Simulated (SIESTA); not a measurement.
## A series of single points on Bi2TeSe2

System: Bi2TeSe2 (5 atoms in the cell).
Method: Kohn-Sham DFT of a periodic cell, LDA, PseudoDojo 0.4 standard, converted to PSML, no spin polarisation (SIESTA 5.4.2).

The 7 runs differ only in the geometry, by an even scaling of the cell at fixed fractional positions. The structure derives from an entry of the Crystallography Open Database.

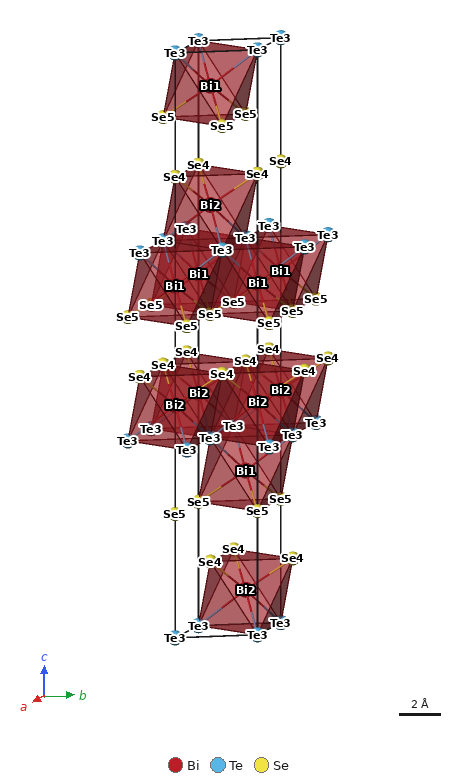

Figure 1. The structure of run 4 (polyhedral view of the cell 3 times as large as that of the calculation, set on its symmetry axes, seen slightly off an axis; polyhedra are completed across the faces of the cell; atoms are numbered from 1 in the order of the input). An atom can appear more than once, as a periodic image.

## Input of run 4
```
SystemName                      Skippenite
SystemLabel                     Bi2TeSe2
NumberOfSpecies                 3
NumberOfAtoms                   5
%block ChemicalSpeciesLabel
  1  83 Bi
  2  52 Te
  3  34 Se
%endblock ChemicalSpeciesLabel

LatticeConstant                 1.0 Ang
%block LatticeVectors
     2.0915000000     1.2075280880     9.7123333333
    -2.0915000000     1.2075280880     9.7123333333
     0.0000000000    -2.4150561760     9.7123333333
%endblock LatticeVectors
AtomicCoordinatesFormat         Fractional
%block AtomicCoordinatesAndAtomicSpecies
     0.6019400000     0.6019400000     0.6019400000  1  Bi
     0.3980600000     0.3980600000     0.3980600000  1  Bi
     0.0000000000     0.0000000000     0.0000000000  2  Te
     0.7884000000     0.7884000000     0.7884000000  3  Se
     0.2116000000     0.2116000000     0.2116000000  3  Se
%endblock AtomicCoordinatesAndAtomicSpecies

%block kgrid.MonkhorstPack
    5   0   0  0.0
    0   5   0  0.0
    0   0   5  0.0
%endblock kgrid.MonkhorstPack
XC.Functional                   LDA
XC.Authors                      PW92
PAO.BasisSize                   DZP
PAO.EnergyShift                 0.003 Ry
Mesh.Cutoff                     500 Ry
OccupationFunction              FD
ElectronicTemperature           0.05 eV
MaxSCFIterations                120
SCF.MustConverge                false
SCF.Mixer.Method                Pulay
SCF.Mixer.Weight                0.25
SCF.Mixer.History               8
SCF.DM.Tolerance                5.0e-05
SCF.H.Tolerance                 1.0e-03 eV
WriteForces                     true
Charge.Mulliken                 end
%block PAO.Basis
  Bi 4
  n=6 0 2
    5.772 0.000
  n=6 1 2
    8.049 0.000
  n=5 2 2
    3.889 0.000
  n=6 2 1
    8.049
  Te 4
  n=5 0 2
    5.613 0.000
  n=5 1 2
    7.253 0.000
  n=4 2 2
    3.260 0.000
  n=5 2 1
    7.253
  Se 4
  n=4 0 2
    5.129 0.000
  n=4 1 2
    6.695 0.000
  n=3 2 2
    2.657 0.000
  n=4 2 1
    6.695
%endblock PAO.Basis
```

Command:
```bash
siesta Bi2TeSe2.fdf > Bi2TeSe2.out 2>&1
```

Run 5 differs from it as follows:
```diff
-     2.0915000000     1.2075280880     9.7123333333
-    -2.0915000000     1.2075280880     9.7123333333
-     0.0000000000    -2.4150561760     9.7123333333
+     2.1053513970     1.2155251958     9.7766552961
+    -2.1053513970     1.2155251958     9.7766552961
+     0.0000000000    -2.4310503916     9.7766552961
```

## Results, with one run withheld

```csv
run,volume per atom (Å³),"free energy per atom, from the lowest run given (meV)",pressure (GPa),gap on the mesh (eV)
1,27.669,49.77,6.68,0.37
2,28.257,28.59,4.90,0.39
3,28.846,13.61,3.30,0.40
4,29.435,4.22,1.86,0.41
5,30.023,?,?,?
6,30.612,0.00,−0.61,0.43
7,31.201,4.22,−1.66,0.43
```

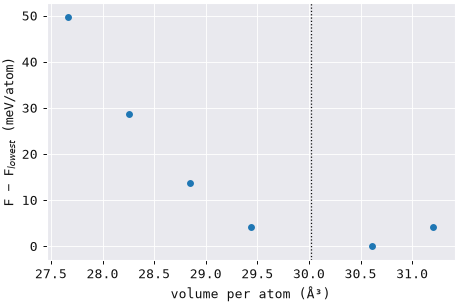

Figure 2. Free energy per atom of the runs given; the dotted line marks run 5.

What should run 5 give?

A cubic polynomial in V^(−2/3) (the Birch–Murnaghan form), fitted to the 6 runs given, misses them by under 0.01 meV per atom. With x = V^(−2/3) − 0.10523 Å⁻², it reads F = 5.9761 + 5671.3 x + 1.2273e+06 x² + 2.6435e+06 x³ (meV per atom). At run 5 it gives −0.14 meV per atom, and the run itself gives −0.15. The slope of the fit gives a pressure −dF/dV of 0.55 GPa there, and the run prints 0.56 GPa. The fit has its minimum at 30.295 Å³ per atom, where V d²F/dV² gives 60.2 GPa. Cell shape and fractional positions are held, so this is the stiffness under even scaling; the relaxed bulk modulus wasn't computed and can be far lower in a crystal of layers, chains or molecules like this one. The gap on the mesh goes, without turning, from 0.37 eV in run 1 to 0.43 eV in run 7; run 5 has 0.42 eV. These are gaps of this functional on this mesh, which can miss the band edges; they aren't the measured gap.

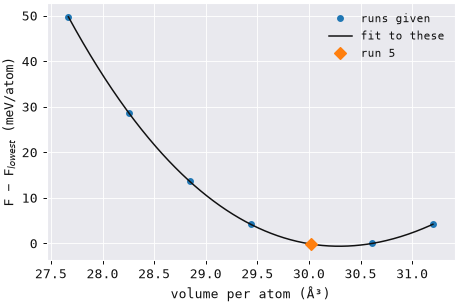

Figure 3. The fit and the withheld run.

## Some lines of the output (run 5)
```
[...]
outcell: Cell volume (Ang**3)        :    150.1171
stepf: Fermi-Dirac step function
siesta: Etot    =    -13894.916233
siesta: FreeEng =    -13894.916234
        iscf     Eharris(eV)        E_KS(eV)     FreeEng(eV)     dDmax    Ef(eV) dHmax(eV)
siesta: E_KS(eV) =           -13899.3766
siesta: E_KS - E_eggbox =    -13899.3766
siesta: Etot    =    -13899.376598
siesta: FreeEng =    -13899.376751
siesta:         Fermi =      -4.504147
siesta: Cell volume =        150.117081 Ang**3
    Orbital volume contribution        =           4.635263 eV
```

Notes: Points of doubt noted for this run: mulliken charges of long orbitals. Spin–orbit coupling is left out, which matters for Bi. With a small basis of atomic orbitals these values can differ much from converged plane-wave results.

Run times: 7 timed runs behind this (LDA single point; inputs of 5 atoms) took 5.3 to 6.9 min of wall time each (median 6.3 min), on one thread of Arm Neoverse V1. Launch command of the longest: `siesta < Bi2TeSe2.fdf > Bi2TeSe2.out 2>&1`. The hosts were shared, so the times are rough.
